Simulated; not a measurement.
Run report: LiSi₃₂, nudged elastic band (part 2 of 3)

Continued. System: LiSi₃₂ (defect cell, 33 atoms in the cell). Method: DFT PBE, scalar-relativistic, plane waves, PAW, no spin polarisation; cutoff 420 eV, 2×2×2 k-mesh, Gaussian smearing of 0.02 eV. The structure derives from a Materials Project entry. It belongs to a series of runs on one base structure; here: climbing-image band for the jump of Li by 2.37 A.

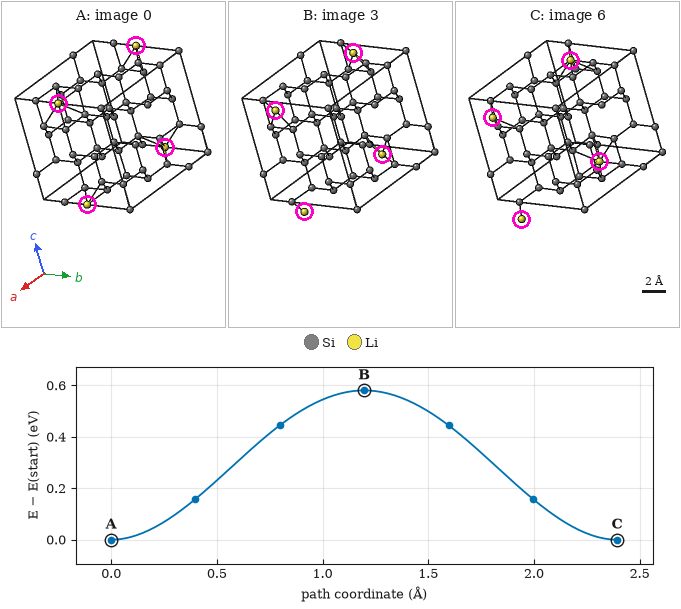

**Figure 1.** Images of the last band (counted from 0; ball-and-stick, simulation cell, seen at an oblique angle), with the moving atom and its periodic copies ringed, above the energy along the path; the line is a cubic interpolation that uses the forces. The highest image is number 3, 0.581 eV above the start and 0.581 eV above the end (the climbing image); start and end have the same energy. The path is 2.39 Å long, and Li33 moves most (2.37 Å). The band converged in 3 iterations.

```
SCF converged after 5 iterations
Free energy (F): -20549.787533 eV
Harris-Foulkes:  -20549.787533 eV  (|F-HF|=1.43e-8)
Internal energy: -20549.779820 eV  (E = F + TS)
E sigma→0 (E₀):  -20549.783677 eV
Entropy (-TS):   -0.007713 eV (-0.234 meV/atom)
Fermi energy:    6.682635 eV
--- Per-component energies (eV) ---
  E_band       = 62.862690
  E_kinetic    = 1310.735029
  E_local      = -1018.273504  (includes V_loc(G=0)·N_el)
  E_nonlocal   = 795.988566
  E_hartree    = 287.093682
  E_xc         = -1775.651376
  E_vxc        = -1508.282034  (∫ρ·V_xc dr)
  E_paw        = -16429.621095  (= ΣΔE_a)
  E_vpaw       = -91.492842  (= ΣTr[D̂ρ^β])
  E_aug_tail   = 0.000227  (compensation charges beyond the density's cutoff)
  E_ewald      = -3720.051350
  E_smearing   = -0.007713  (= −TS)
  E_closure    = -0.000000  (closes the sum)
  Σ components = -20549.787533   (vs F -20549.787533, Δ=0.00e0)
--- Forces (eV/Å), atoms counted from 1 ---
  atom   1  Si     0.00479625     0.00319142    -0.00319618
  atom   2  Si    -0.00822415     0.00831516     0.01300404
  atom   3  Si    -0.00253030    -0.00300959    -0.00441742
  atom   4  Si     0.00302172     0.00252470    -0.00440652
  atom   5  Si     0.00403828    -0.00405513     0.00220301
  atom   6  Si    -0.00251891     0.00438067     0.00304987
  atom   7  Si    -0.00441349    -0.00301057    -0.00254756
  atom   8  Si     0.00302452     0.00440741    -0.00254348
  atom   9  Si    -0.00317812     0.00318732     0.00480696
  atom  10  Si     0.00217706    -0.00406488     0.00405305
  atom  11  Si    -0.00826130    -0.01284781    -0.00812335
  atom  12  Si     0.01292546     0.00835446    -0.00812404
  atom  13  Si    -0.00437546     0.00251827     0.00304811
  atom  14  Si     0.00061999    -0.00062623     0.00062481
  atom  15  Si    -0.00318363    -0.00478181    -0.00319831
  atom  16  Si     0.00405548    -0.00218239     0.00405901
  atom  17  Si     0.00438114     0.00304003     0.00252010
  atom  18  Si    -0.00406560     0.00406720    -0.00220042
  atom  19  Si    -0.00302218    -0.00253959     0.00440535
  atom  20  Si     0.00252128     0.00304211     0.00438583
  atom  21  Si     0.00822607    -0.00812113    -0.01280284
  atom  22  Si    -0.00219113     0.00405865    -0.00407959
  atom  23  Si    -0.00478371    -0.00319425     0.00319505
  atom  24  Si     0.00318083     0.00479323     0.00319330
  atom  25  Si    -0.00061386     0.00061625    -0.00062161
  atom  26  Si     0.00253187    -0.00441621    -0.00300209
  atom  27  Si    -0.01290674    -0.00812335     0.00834715
  atom  28  Si     0.00820126     0.01296943     0.00831854
  atom  29  Si    -0.00404833     0.00220950    -0.00407175
  atom  30  Si     0.00318454    -0.00319625    -0.00476287
  atom  31  Si    -0.00301939    -0.00440381     0.00252464
  atom  32  Si     0.00441275    -0.00254461    -0.00300291
  atom  33  Li     0.00003735    -0.00055776    -0.00063861
  max |Σ_I F_I| component: 7.46e-7 eV/Å
--- Band table (eV) ---
  k-point 0: bands = ["-40.1177", "-4.9692", "-4.9692", "-4.9466", "-4.9200", "-3.1499", "-3.1499", "-3.1151", "-3.1151", "-3.1077", "-3.0759", "-3.0759", "-3.0550", "-3.0521", "-3.0520", "-3.0353", "-2.9928", "-0.3248", "-0.3061", "-0.3061", "-0.2753", "-0.2753", "-0.2574", "-0.2385", "-0.2385", "-0.2262", "-0.2118", "-0.2118", "-0.2021", "2.1416", "2.1775", "2.1775", "2.1964", "2.5427", "2.5479", "2.5479", "2.5938", "2.6032", "2.6032", "2.6201", "2.6201", "2.6298", "2.6302", "2.6303", "2.6327", "3.7554", "3.7554", "3.9004", "3.9004", "3.9154", "3.9154", "3.9317", "3.9317", "3.9333", "3.9472", "3.9478", "3.9996", "5.2726", "5.2726", "5.3237", "5.3237", "5.3326", "5.3465", "5.3465", "5.3765", "7.2590", "7.4943", "7.4943", "7.5428", "7.5428", "7.5934", "7.6180", "7.6180", "7.6265", "7.6443", "7.6443", "7.7550", "7.9651", "7.9651", "8.0234", "8.0560", "9.3299", "9.3299", "9.5558", "9.5558", "9.5667", "9.5689", "9.5910", "9.5910", "10.0918", "10.4111", "10.4111", "10.4388", "10.4388", "10.4469", "10.5012", "10.5012", "10.5489", "10.5489"]
  k-point 1: bands = ["-40.1177", "-5.4648", "-4.4745", "-4.4325", "-4.4249", "-4.4064", "-3.6426", "-3.6292", "-3.6154", "-3.5818", "-3.3846", "-2.7284", "-2.7014", "-2.6730", "-2.6683", "-1.6281", "-1.6028", "-1.6004", "-1.5948", "-0.4900", "-0.4756", "-0.4340", "-0.4217", "-0.2483", "-0.2254", "-0.2097", "-0.2054", "0.3517", "1.7630", "1.7785", "1.8011", "1.8192", "1.9243", "1.9258", "1.9540", "1.9587", "2.6529", "2.7273", "2.7305", "2.7508", "3.2981", "3.3901", "3.4277", "3.4304", "3.4866", "3.4965", "3.5437", "3.5475", "3.5550", "3.5752", "3.6364", "3.6434", "3.6664", "3.6798", "4.6224", "4.6321", "4.6813", "4.6973", "4.7206", "4.8002", "4.8054", "4.8403", "4.8663", "5.2825", "5.2928", "6.6765", "7.5729", "7.8944", "7.9656", "8.0153", "8.0532", "8.0771", "8.3261", "8.3340", "8.3580", "8.3743", "8.4013", "8.4827", "8.5093", "8.5096", "8.8301", "8.8766", "8.9459", "8.9605", "9.5012", "9.5759", "9.5929", "9.6673", "9.6934", "9.7545", "9.7838", "9.7989", "9.9030", "9.9043", "9.9177", "9.9259", "9.9550", "9.9677", "10.1501"]
  k-point 2: bands = ["-40.1177", "-5.4648", "-4.4745", "-4.4325", "-4.4249", "-4.4064", "-3.6426", "-3.6292", "-3.6154", "-3.5818", "-3.3846", "-2.7284", "-2.7014", "-2.6730", "-2.6683", "-1.6281", "-1.6028", "-1.6004", "-1.5948", "-0.4900", "-0.4756", "-0.4340", "-0.4217", "-0.2483", "-0.2254", "-0.2097", "-0.2054", "0.3517", "1.7630", "1.7785", "1.8011", "1.8192", "1.9243", "1.9258", "1.9540", "1.9587", "2.6529", "2.7273", "2.7305", "2.7508", "3.2981", "3.3901", "3.4277", "3.4304", "3.4866", "3.4965", "3.5437", "3.5475", "3.5550", "3.5752", "3.6364", "3.6434", "3.6664", "3.6798", "4.6224", "4.6321", "4.6813", "4.6973", "4.7206", "4.8002", "4.8054", "4.8403", "4.8663", "5.2825", "5.2928", "6.6765", "7.5729", "7.8944", "7.9656", "8.0153", "8.0532", "8.0771", "8.3261", "8.3340", "8.3580", "8.3743", "8.4013", "8.4827", "8.5093", "8.5096", "8.8301", "8.8766", "8.9459", "8.9605", "9.5012", "9.5759", "9.5929", "9.6673", "9.6934", "9.7545", "9.7838", "9.7989", "9.9030", "9.9043", "9.9177", "9.9259", "9.9550", "9.9677", "10.1501"]
  k-point 3: bands = ["-40.1177", "-5.4648", "-4.4745", "-4.4325", "-4.4249", "-4.4064", "-3.6426", "-3.6292", "-3.6154", "-3.5818", "-3.3846", "-2.7284", "-2.7014", "-2.6730", "-2.6683", "-1.6281", "-1.6028", "-1.6004", "-1.5948", "-0.4900", "-0.4756", "-0.4340", "-0.4217", "-0.2483", "-0.2254", "-0.2097", "-0.2054", "0.3517", "1.7630", "1.7785", "1.8011", "1.8192", "1.9243", "1.9258", "1.9540", "1.9587", "2.6529", "2.7273", "2.7305", "2.7508", "3.2981", "3.3901", "3.4277", "3.4304", "3.4866", "3.4965", "3.5437", "3.5475", "3.5550", "3.5752", "3.6364", "3.6434", "3.6664", "3.6798", "4.6224", "4.6321", "4.6813", "4.6973", "4.7206", "4.8002", "4.8054", "4.8403", "4.8663", "5.2825", "5.2928", "6.6765", "7.5729", "7.8944", "7.9656", "8.0153", "8.0532", "8.0771", "8.3261", "8.3340", "8.3580", "8.3743", "8.4013", "8.4827", "8.5093", "8.5096", "8.8301", "8.8766", "8.9459", "8.9605", "9.5012", "9.5759", "9.5929", "9.6673", "9.6934", "9.7545", "9.7838", "9.7989", "9.9030", "9.9043", "9.9177", "9.9259", "9.9550", "9.9677", "10.1501"]
this run last wrote the band of iteration 3 to [file]
--- NEB band (7 images, 3 band iterations, 104 SCF iterations) ---
  forward barrier  = 0.580785 eV
  backward barrier = 0.580785 eV
  lagrangian_above_aufbau_ev (what the smearing adds, to first order; not taken off the barriers): saddle image -0.007713 eV, end points -0.007713 and -0.007713 eV
  climbing image's point = of an order that was not read
  energies are F+E_penalty+E_count in eV, relative to image 0
  image     s (Å)  Δ vs image 0  max|band force component| (eV/Å)
      0    0.0000      0.000000                                 —
      1    0.3989      0.158443                          7.255e-3
      2    0.7978      0.444953                          1.438e-2
  *   3    1.1970      0.580785                          1.300e-2
      4    1.5960      0.445066                          1.418e-2
      5    1.9948      0.158690                          7.182e-3
      6    2.3935      0.000000                                 —
  climbing-image geometry (image 3):
  cell:  # Å, volume = 654.7029 Å³
    - [-5.4700936587, 5.4700936587, -5.4700936587]
    - [5.4700936587, 5.4700936587, 5.4700936587]
    - [5.4700936587, -5.4700936587, -5.4700936587]
  atoms:
    - { symbol: Si, position: [0.2501501620820882, 0.2495858258112968, 0.7495803069332287] }
    - { symbol: Si, position: [-0.004290030592349836, 0.5000009566132746, 0.7394645214380687] }
    - { symbol: Si, position: [0.5001502340892812, 0.25150201335108036, 0.5001822524978417] }
    - { symbol: Si, position: [0.7486516848371387, 0.7485029373570595, 0.748682786037092] }
    - { symbol: Si, position: [0.25117724431383237, 0.5000028797387448, 0.5063097500083409] }
    - { symbol: Si, position: [0.5001526981338593, 0.00018861787825050214, 0.7514957474065144] }
    - { symbol: Si, position: [-3.554721588827636e-5, 0.7513165365007803, 0.49981074554220023] }
    - { symbol: Si, position: [0.7486513159637462, 0.2486882710127936, 0.24849652111404993] }
    - { symbol: Si, position: [0.5005665484929531, 0.5000021077518643, 0.2504117729379022] }
    - { symbol: Si, position: [0.7448632257228623, -0.006311265864085661, 0.4936821360220389] }
    - { symbol: Si, position: [-0.004287894796178179, 0.23947614890262725, -1.283812320979072e-6] }
    - { symbol: Si, position: [0.256239517337038, 0.7605291530015093, 0.26052692049079756] }
    - { symbol: Si, position: [-3.359322920890029e-5, -0.0001837244349531253, 0.2513093878994618] }
    - { symbol: Si, position: [0.7505867409062289, 0.5000028363000679, -3.6779791971475184e-6] }
    - { symbol: Si, position: [0.5005662493329064, 0.7504189774948645, -3.4197672885843966e-6] }
    - { symbol: Si, position: [0.25117753628274864, 0.006317794596637005, -3.724543158473148e-6] }
    - { symbol: Si, position: [0.25002848721385956, 0.24868957465290603, 0.5001824008674659] }
    - { symbol: Si, position: [-0.0011839792001313485, 0.5000025452869918, 0.4936808078803879] }
    - { symbol: Si, position: [0.5013428957263069, 0.2515019073183547, 0.25131007980074227] }
    - { symbol: Si, position: [0.7498422595332133, 0.7485032846536328, 0.4998102647563136] }
    - { symbol: Si, position: [0.2542833186487825, 0.5000006618599325, 0.2605235982891556] }
    - { symbol: Si, position: [0.5051301636345766, 0.006316462946343102, 0.5063096572944403] }
    - { symbol: Si, position: [-0.0001554747291286629, 0.7504181308345458, 0.25041265125553425] }
    - { symbol: Si, position: [0.7494285719007974, 0.24958718647371714, -3.195499023112003e-6] }
    - { symbol: Si, position: [0.49940786501305295, 0.5000025236867108, -4.1988572562483176e-6] }
    - { symbol: Si, position: [0.7498447855976574, -0.0001834025715843346, 0.24849726100518388] }
    - { symbol: Si, position: [-0.006245327430414421, 0.23947103126702218, 0.73946865410166] }
    - { symbol: Si, position: [0.25428531274149496, 0.7605347969052868, -1.725924885176422e-6] }
    - { symbol: Si, position: [-0.0011836564825458596, -0.006310845206478275, -4.2652791096670604e-6] }
    - { symbol: Si, position: [0.7494289680205677, 0.5000022889230882, 0.7495802737958708] }
    - { symbol: Si, position: [0.501342606616465, 0.7513156706254593, 0.7514954487473864] }
    - { symbol: Si, position: [0.25003055396822105, 0.00018810844968863982, 0.7486828077359398] }
    - { symbol: Li, position: [0.12499766011616706, 0.5000091063825718, -1.228784537710137e-5] }
```

### The last band as extended XYZ (Å, eV, eV/Å)
```
33
Lattice="-5.4701 5.4701 -5.4701 5.4701 5.4701 5.4701 5.4701 -5.4701 -5.4701" Properties=species:S:1:pos:R:3:forces:R:3 image=0 energy=-20550.36832
Si    4.0951   -1.3710   -4.0992    0.0002   0.0000   0.0003
Si    6.7897   -1.3196   -1.3197    0.0003  -0.0002   0.0000
Si    1.3710    1.3709   -4.0951    0.0000   0.0002  -0.0002
Si    4.0992    4.0991   -4.0951   -0.0002  -0.0001  -0.0001
Si    4.0991    1.3709   -1.3750   -0.0001   0.0002   0.0003
Si    1.3709   -1.3749   -6.8410    0.0002   0.0000  -0.0001
Si    6.8452    1.3710    1.3710   -0.0004   0.0001   0.0001
Si   -1.3710    4.0950   -4.0991   -0.0001   0.0003   0.0002
Si    1.3709    4.0992   -1.3749    0.0002  -0.0001   0.0001
Si   -1.3750    1.3709   -6.8410    0.0001   0.0003   0.0000
Si    1.3200    1.3199    1.3199   -0.0006  -0.0001   0.0000
Si    4.1502    4.1502    1.3198    0.0001   0.0006   0.0002
Si    1.3749   -1.3709   -1.3709    0.0000  -0.0002  -0.0001
Si   -1.3198    6.7899   -1.3199   -0.0001   0.0003   0.0005
Si    1.3710    6.8451    1.3710    0.0000  -0.0002   0.0002
Si   -1.3709    1.3750   -1.3709   -0.0002   0.0000   0.0000
Si    2.7350   -0.0001   -2.7350    0.0000   0.0001   0.0000
Si    5.4350    0.0351    0.0351    0.0002  -0.0002  -0.0003
Si    0.0000    2.7350   -2.7350    0.0000   0.0001   0.0000
Si    2.7351    5.4700   -2.7350   -0.0001   0.0001   0.0000
Si    2.7351    2.7351   -0.0123    0.0000   0.0001   0.0000
Si    0.0349    0.0350   -5.5049    0.0000  -0.0002  -0.0001
Si    5.4823    2.7350    2.7351    0.0001   0.0001   0.0001
Si   -2.7350    5.4578   -2.7350   -0.0001   0.0000   0.0001
Si    0.0349    5.4352    0.0350    0.0000   0.0000  -0.0003
Si   -2.7351    2.7351   -5.4702    0.0000   0.0000   0.0002
Si    5.4578   -2.7350   -2.7350    0.0000   0.0000   0.0001
Si    2.7350    5.4823    2.7351    0.0000   0.0001   0.0001
Si   -0.0349   -0.0348   -0.0348    0.0001  -0.0001  -0.0002
Si    2.7350    2.7351   -5.4579    0.0000   0.0001   0.0001
Si    5.4701    2.7351   -2.7350    0.0000   0.0000   0.0001
Si    2.7351   -2.7350   -5.4702   -0.0001   0.0000   0.0002
Li    2.7348    2.7355    2.7357    0.0006  -0.0010  -0.0015
```

Cost: a run of the PBE path search behind this (33 atoms in its input) took 3.5 min of wall time on 4 threads of Arm Neoverse V1, with a peak memory of 2.8 GiB. The command was `dft run input.yaml --threads 4 --pin off --max-ram 8192MiB --backend cpu --events-out ev --progress --plain --runs-dir out`. The host was shared, and the program was a development build.
